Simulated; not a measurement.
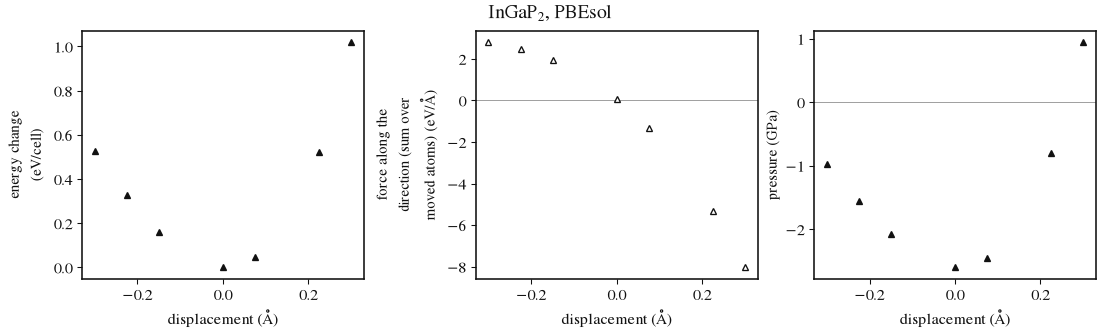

The figure shows the energy change, force along the direction (sum over moved atoms) and pressure against displacement for InGaP₂, space group R3m (No. 160).

Starting cell:
```xyz
4
Lattice="2.0274 1.1705 6.6343 -2.0274 1.1705 6.6343 0.0000 -2.3410 6.6343" Properties=species:S:1:pos:R:3 pbc="T T T"
In    0.0000    0.0000    9.9564
Ga    0.0000    0.0000    0.0044
P     0.0000    0.0000    2.3799
P     0.0000    0.0000   12.5381
```

How it was computed, with an electronic-structure code: all atoms of one element of a crystal moved along a line, all else fixed, by plane-wave density functional theory with PAW datasets, free energies less that of the undisturbed cell, pressure positive in compression; scalar-relativistic. Level: PBEsol, no spin polarisation.

wave cutoff 420 eV; k mesh 12×12×12; occupations Gaussian; smearing width 0.05 eV; k shift (0, 0, 0) (mesh steps); start as given; moved element P; direction (0, 0, −1) (Cartesian unit vector).

The points at displacement −0.0750 Å, 0.1500 Å and 0.2625 Å are left out of the plot. What values does the calculation give there?

```
displacement (Å)  energy change (eV/cell)  force along the direction (sum over moved atoms) (eV/Å)  pressure (GPa)
         -0.0750                     0.05                                                      1.1          -2.449
          0.1500                     0.21                                                     -3.1          -1.887
          0.2625                     0.75                                                     -6.6          -0.020
```

Note: reference crystal is not relaxed.

Run times: 10 of the runs behind this (PBEsol single point; inputs of 4 atoms) took 10 to 45 s of wall time each (median 32 s), on 1 to 2 threads of Arm Neoverse V2 or Intel Xeon 6975P-C (Granite Rapids). Launch command of the longest: `dft run input.yaml --threads 1 --pin off --max-ram 2560MiB --backend cpu --events-out ev --progress --plain --runs-dir out`. The hosts were shared with other jobs. The program was a development build.
